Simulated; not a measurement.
```
Ta Be
1.0
     6.01890    0.00000    0.00000
     0.00000    6.01890    0.00000
     0.00000    0.00000    4.90231
Ta Be
8 4
Direct
  0.16020 0.33980 0.50000
  0.66020 0.83980 0.00000
  0.16020 0.66020 0.00000
  0.66020 0.16020 0.50000
  0.83980 0.33980 0.00000
  0.33980 0.83980 0.50000
  0.33980 0.16020 0.00000
  0.83980 0.66020 0.50000
  0.00000 0.00000 0.25000
  0.50000 0.50000 0.75000
  0.00000 0.00000 0.75000
  0.50000 0.50000 0.25000
```

Space group I4/mcm. The cell comes from a database of computed structures, not from a measurement.

The calculation used an electronic-structure code, DFT r2SCAN, scalar-relativistic, plane waves, PAW.

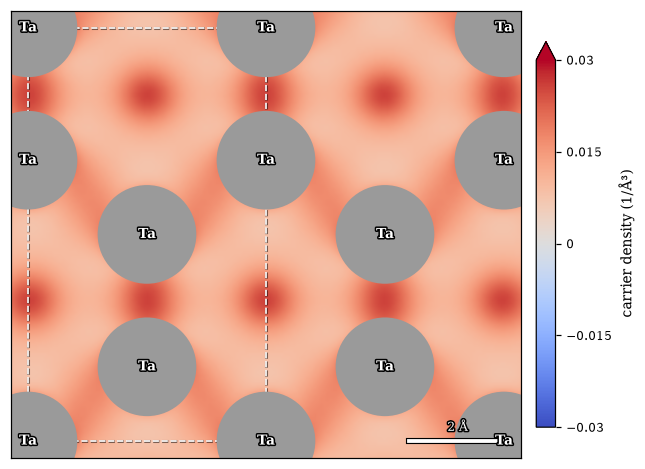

Ta₂Be. Where the extra electron sits when 0.1 electron is added to the 6-atom cell of the calculation (uniform compensating background, atoms fixed); the change of density for each carrier, counted positive where the carrier is: a map on the (11̄0) plane of the conventional cell, with grey discs over the atomic cores. Cores are masked to 1.0 Å (Ta) and 0.7 Å (Be).

In a PAW calculation such maps are meaningful between the atoms, not at the nuclei.

### Where does the doped charge go?

The added electron is spread through the whole cell, and no element is preferred much beyond its share of the volume; the electrons' screening of the uniform background evens it out. Over the whole cell, outside the cores, it is densest 1.4 Å from a tantalum nucleus. The counter-flow of charge adds up to under 0.1 e for each carrier. These are shares of the net change, screening included; the states that take the carrier can be more concentrated.

Run times: 55 s (electron) and 59 s (base cell), on 2 threads of Arm Neoverse V1 (shared host).
